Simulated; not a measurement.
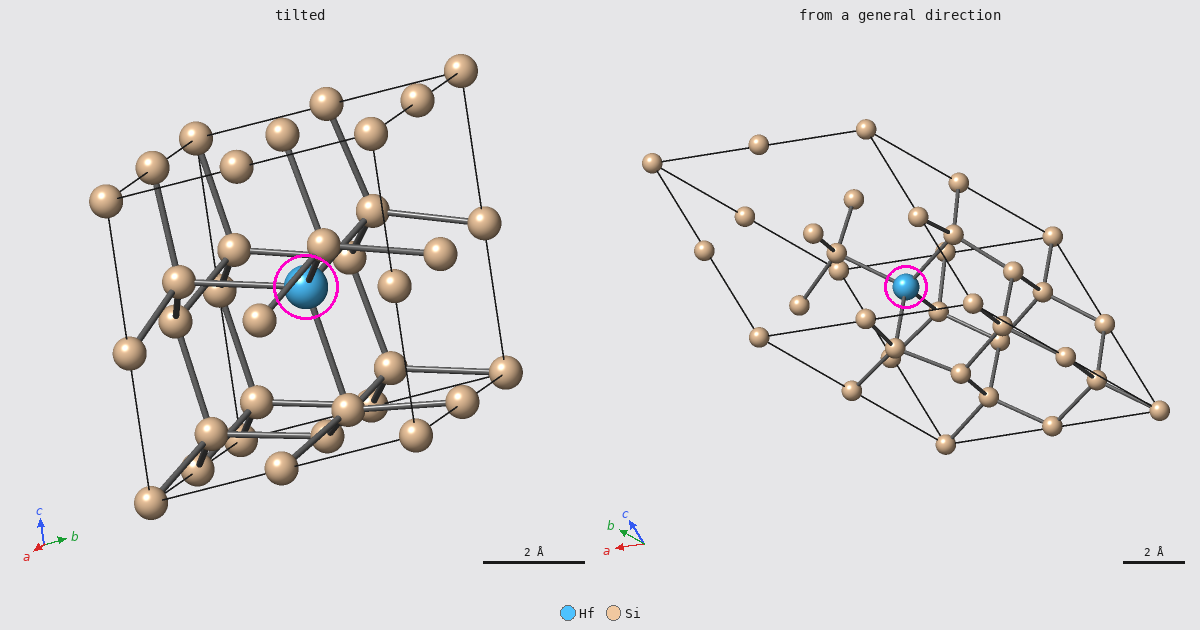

The figure gives a ball-and-stick picture of the atoms, viewed slightly off an axis and from a general direction. Lines trace the edges of the supercell. The host is Si, in a cell of 16 sites, and the cell carries a charge of +1. A ring marks the defect's site.

Question: What kind of defect was put in?

Answer: Hafnium on a silicon site (a substitutional impurity). It is bonded to four Si in a tetrahedral arrangement at about 2.6 Å.

Results below were computed with DFT PBE, scalar-relativistic, plane waves, PAW; the settings were a cutoff energy of 420 eV, Brillouin-zone sampling on a 2×2×2 mesh, Gaussian smearing of 0.01 eV, collinear spins.

Question: Does the defect leave unpaired spin?

Answer: Yes, a net moment of 0.5 μB per cell in this solution, though bands are partly filled on the k-mesh, so it needn't be a moment of the defect.

The atoms were relaxed in the host's cell with DFT PBE, scalar-relativistic, plane waves, PAW.

Cost: the PBE relaxation behind this (16 atoms in its input) took 11 s of wall time on 4 threads of Arm Neoverse V1, with a peak memory of 0.8 GiB. The machine was shared, so the time is rough. The program was a development build.
